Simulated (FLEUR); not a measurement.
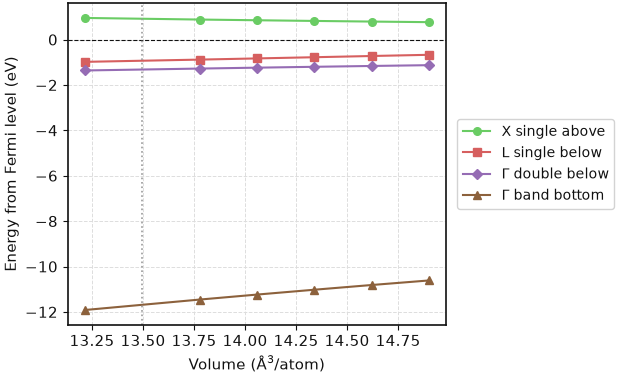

Levels at named k points against volume, from the Fermi level of each run. Each is named by its point, its degeneracy (spin aside) and its side of the Fermi level at the middle volume, where it is the nearest level on that side; the band bottom is the lowest valence level above the core-like shells. One run is left out (dotted line).

System: fcc Ir, space group Fm-3m (No. 225), 1 atom in the primitive cell. The cell is scaled at fixed shape and fractional positions; at the middle volume, cubic a = 3.831 Å. FLEUR MaX-R8.1 (later development tree); PBE, all-electron, no spin polarisation, no spin-orbit coupling, 12×12×12 k mesh, Fermi-Dirac smearing of 0.05 eV.

```csv
volume,X single above (eV),L single below (eV),Γ double below (eV),Γ band bottom (eV)
13.22 Å³/atom,0.95,−0.98,−1.36,−11.92
13.78 Å³/atom,0.88,−0.88,−1.28,−11.46
14.06 Å³/atom,0.85,−0.83,−1.24,−11.24
14.34 Å³/atom,0.82,−0.78,−1.20,−11.02
14.62 Å³/atom,0.79,−0.72,−1.16,−10.81
14.90 Å³/atom,0.77,−0.67,−1.13,−10.61
```

### Estimate the levels at 13.50 Å³/atom.

Fits against the logarithm of the volume give +0.92 eV for X single above, −0.93 eV for L single below, −1.32 eV for Γ double below and −11.68 eV for Γ band bottom. The run gives +0.92, −0.93, −1.32 and −11.68 eV; the largest miss is under 0.01 eV.

### How does the occupied bandwidth scale with volume?

The Fermi level lies 11.92 eV above the band bottom at the smallest volume and 10.61 eV at the largest, a power law of about V^−0.96.

Spin-orbit coupling is left out, which matters for Ir. The Fermi level is that of this mesh and smearing.

Wall-clock times: PBE equation of state (6 runs), 8.9 to 9.4 s each; PBE single point, 20 s. They ran on one thread of Arm Neoverse V1. Launch command: `inpgen -f crystal.txt -profile fastHighL; fleur_MPI`. Each time covers all that its run computed. The hosts were shared with other jobs.
